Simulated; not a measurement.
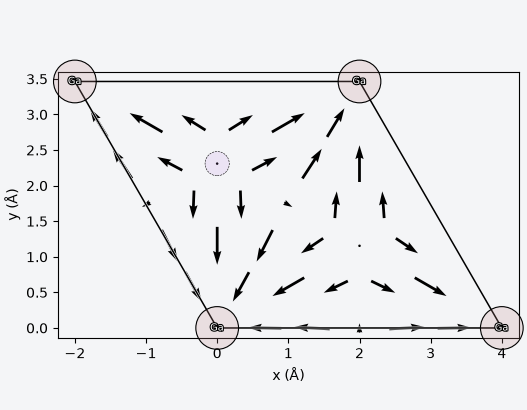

Cu on a GaAs(001) slab cut from the P6_3mc phase, its upper half relaxed before the scan (8 atoms of substrate and one adsorbate in a 1 × 1 cell). 
- Cu is moved over the surface cell at a fixed height above a rigid substrate; the origin of the map has the adsorbate above Ga8; the height is held at 3.40 Å.
- Places are given modulo a cell vector. The map is drawn in real space over the plane of the surface.
- The scan uses a 6 × 6 grid; 10 points were computed and 26 follow by symmetry.
- With one adsorbate in each 1 × 1 cell, its nearest image is 4.0 Å away, so neighbouring adsorbates interact. At a fixed height the lowest place need not be the adsorption site.
- Theory: DFT PBE+D3(BJ), scalar-relativistic, plane waves, PAW. Settings: cutoff 420 eV, k-mesh 9×9×1, gaussian smearing 0.05 eV, spin-polarised.

The picture shows arrows along the force (downhill), their lengths compressed, labelled circles for the atoms of the top layer and small ones for the second layer, the outline of one cell of the plane.

The arrows alone are given. Where is the energy lowest?

Answer. The arrows converge at the top site over a surface Ga atom, (0/6, 0/6) of the cell vectors (read from the interpolated surface).

The energy map of the same scan:

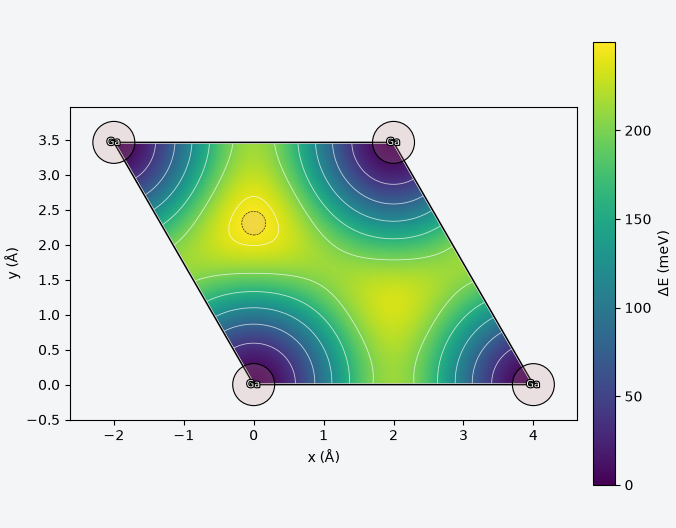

Energies are in meV, from the lowest grid point; between grid points the surface is interpolated.

PAW datasets: the set soft_1.

Time and hardware: the run behind this (9 atoms in its input) needed 22 min (wall time) on 4 threads of Arm Neoverse V1. Command: `dft run input.yaml --threads 4 --pin off --max-ram 12288MiB --backend cpu --events-out ev --progress --plain --runs-dir out`. The host was shared, so the time is rough. The program was a development build.
